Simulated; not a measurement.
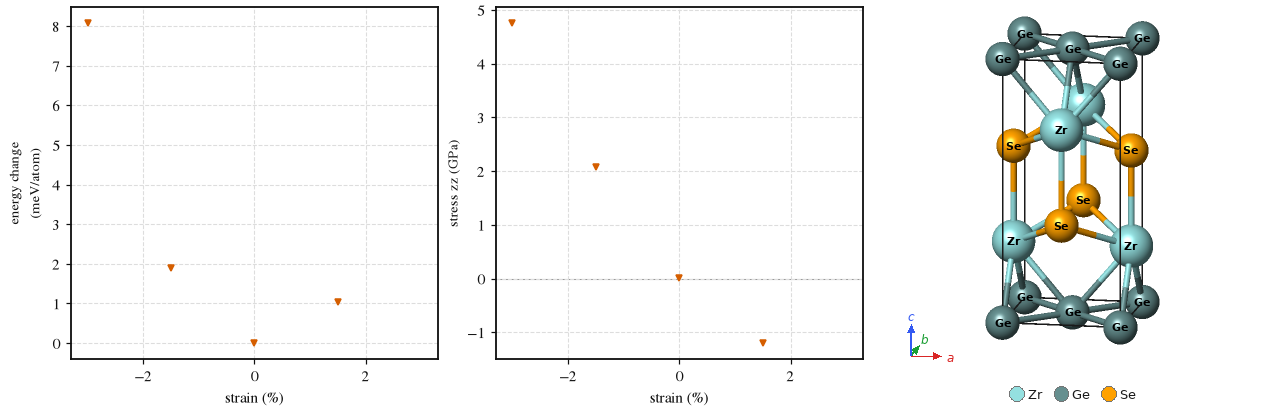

The plot gives the computed energy change and stress zz against strain for ZrGeSe, space group P4/nmm (No. 129). The cell is drawn beside the plot.

Cell as given: a = 3.719 Å, b = 3.719 Å, c = 8.375 Å, α = 90.00°, β = 90.00°, γ = 90.00°; 6 atoms.

Method: energy, stress and cell of a relaxed crystal along a series of strains, atoms and what the cell freedom names relaxed within the symmetry; stress is positive in compression; plane waves with PAW datasets, Γ-centred k mesh; energies extrapolated to zero smearing. Level: r2SCAN, no spin polarisation.

- wave cutoff: 500 eV
- k mesh: 10×10×4
- occupations: Gaussian
- smearing width: 0.1 eV
- strain kind: uniaxial along c
- cell freedom: lengths a and b free, angles held

The point at strain 3.0 % is left out of the plot. What does the calculation give there?

```json
{"strain (%)": "3.0", "energy change (meV/atom)": "3.65", "stress zz (GPa)": "-1.81"}
```

Time and hardware: 5 timed runs behind this (inputs of 6 atoms) needed 1.7 to 5.2 min of wall time each (median 4.8 min), on one thread of Arm Neoverse N1 or Arm Neoverse V2. The hosts were shared, and the program was a development build.
